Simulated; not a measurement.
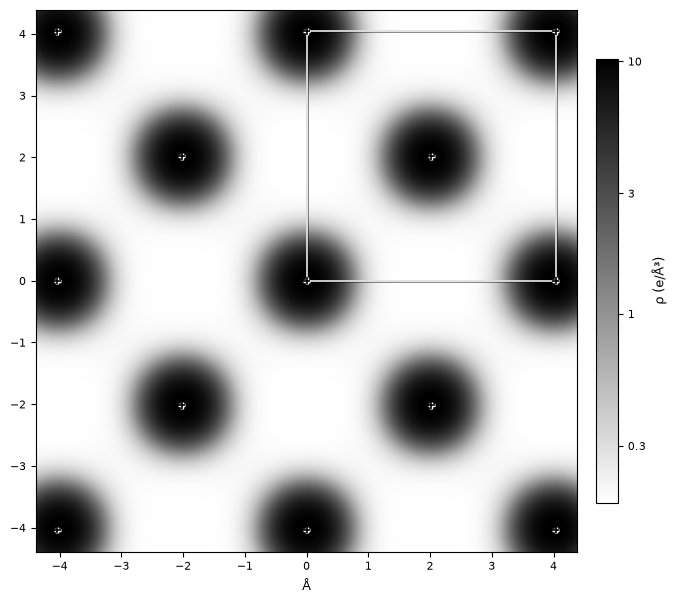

The valence electron density on a plane through atoms (crosses mark nuclei in the plane).

Level of theory: DFT PBE+D3(BJ), scalar-relativistic, plane waves, PAW.

Candidates:
A. Ti, a = 4.04 Å, b = 4.04 Å, c = 4.04 Å, α = 90.00°, β = 90.00°, γ = 90.00°. Space group Fm-3m; computed without spin polarisation.
B. Ti16HI (slab), a = 5.71 Å, b = 5.71 Å, c = 24.06 Å, α = 90.00°, β = 90.00°, γ = 90.00°. Relaxed with some atoms held in place (force components of up to 0.5 eV/Å remain on those); computed without spin polarisation.

**Which candidate gave the map?**

Candidate A: Ti on the (100) plane of the conventional cell, which holds Ti. Ti–Ti (2.86 Å): the density is about 0.2 e/Å³ at the midpoint.

Of two timed runs behind this, the shorter needed 2.9 s of wall time and the longer 6.6 min, on 4 threads of Intel Xeon 6975P-C (Granite Rapids) or Intel Xeon at 2.7 GHz. The hosts were shared with other jobs. The program was a development build.
